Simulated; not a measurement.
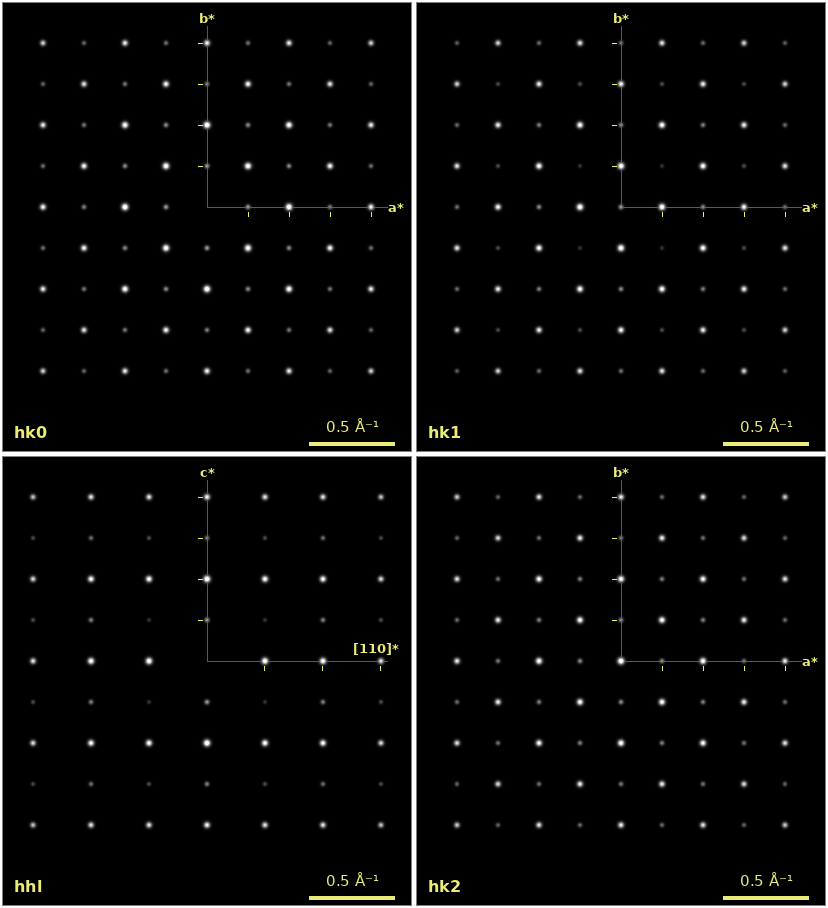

Simulated precession-type sections (X-rays; kinematic intensities, B = 0.5 Å²). The ticks mark integer indices of the conventional cell.

> Read the reciprocal cell and give the direct cell.

a* = 0.244, b* = 0.244, c* = 0.244 Å⁻¹; the cell is cubic with a = 4.10 Å.

> List the systematic absences.

Reflections are present only under these conditions. hkl: no condition; hk0: no condition; hhl: no condition; h00: no condition. The lattice is primitive (P).

> Which space groups fit?

The intensities have Laue symmetry m-3m (the hk0 layer shows 4mm, hk1 shows 4mm). With these conditions the candidates are P432 (No. 207), P-43m (No. 215), Pm-3m (No. 221). Diffraction geometry alone does not choose among them; the structure has Pm-3m. The compound is BaIrO3. Structure: the input geometry of an electronic-structure calculation (not necessarily at equilibrium).

Timing: the run behind this (5 atoms in its input) took 33 s of wall time on 2 threads (processor not recorded). The program was a development build.
